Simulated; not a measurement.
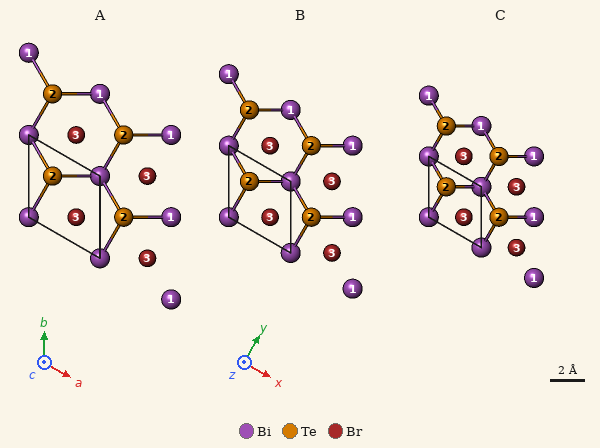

A scan of solid BiTeBr (P3m1): the cell is strained equally along x and y, with the atoms kept at their fractional coordinates. x, y and z are the Cartesian axes of the input. A ball-and-stick model of the cell of the calculation, repeated 2 × 2 × 1 with one cell outlined, seen along the c axis.

Theory: DFT PBE, scalar-relativistic, plane waves, PAW. (plane-wave cutoff 420 eV; k-point mesh 9 × 9 × 4; occupations gaussian; smearing width 0.05 eV; no spin polarisation). Energies (free energies at the smearing named) are counted from the cell as listed in its source, which wasn't relaxed.

Question: Rank the frames from lowest to highest energy.

Answer: Lowest first: B (the strain 0.00, 0 meV/atom), A (the strain 0.15, 269 meV/atom), C (the strain −0.15, 759 meV/atom). Over the whole scan: of the computed points the lowest is at the strain 0.00, 0 meV/atom. The end points stand at 759 meV/atom (−0.15) and 269 meV/atom (0.15). The unrelaxed reference is under a pressure of 0.9 GPa, which tilts the curve. The distortion keeps the space group P3m1. At the strain −0.15 the cell of the drawing goes a 4.310 → 3.663 Å, b 4.310 → 3.663 Å.

Timing: 8 of the runs behind this (PBE single point; inputs of 3 atoms) took 7.5 to 13 s of wall time each (median 9.9 s), on one thread (processor not recorded). The program was a development build.
